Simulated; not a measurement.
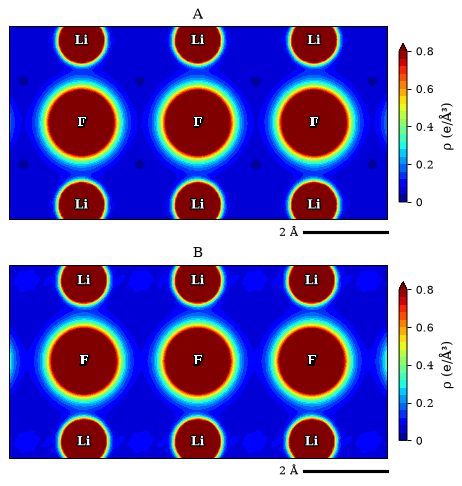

LiF. The valence charge density (pseudo) of two cells that differ in size, on the (011̄) plane of each (indices in the axes of the calculation cell), at one length scale and on one colour scale; one has 7.5 and the other 7.9 Å³ an atom.

All numbers below come from DFT r2SCAN, scalar-relativistic, plane waves, PAW.

The density is the valence pseudo-density of a PAW calculation; it isn't the true density close to the nuclei.

The larger cell:

```
Li F
1.0
     0.00000    1.99490    1.99490
     1.99490    0.00000    1.99490
     1.99490    1.99490    0.00000
Li F
1 1
Direct
  0.00000 0.00000 0.00000
  0.50000 0.50000 0.50000
```

The smaller cell: a = 2.764 Å, b = 2.764 Å, c = 2.764 Å, α = 60.00°, β = 60.00°, γ = 60.00°.

### Which panel shows the smaller cell, and what does the compression change?

Panel B is the smaller cell, by 6 % in volume. From the larger cell to the smaller, the shortest Li–F contact goes from 1.99 to 1.95 Å, and the density at its midpoint from 0.28 to 0.31 e/Å³; the pressure goes from 0.0 to 5 GPa; the Kohn–Sham gap goes from 10.3 eV to 11.0 eV.

Run times: of two timed runs behind this (r2SCAN single point; inputs of 2 atoms), the shorter needed 2.1 s of wall time and the longer 12 s, on one thread of Arm Neoverse V1. Launch command: `dft run input.yaml --threads 1 --pin off --max-ram 2560MiB --backend cpu --events-out ev --progress --plain --runs-dir out`. The hosts were shared with other jobs. The program was a development build.
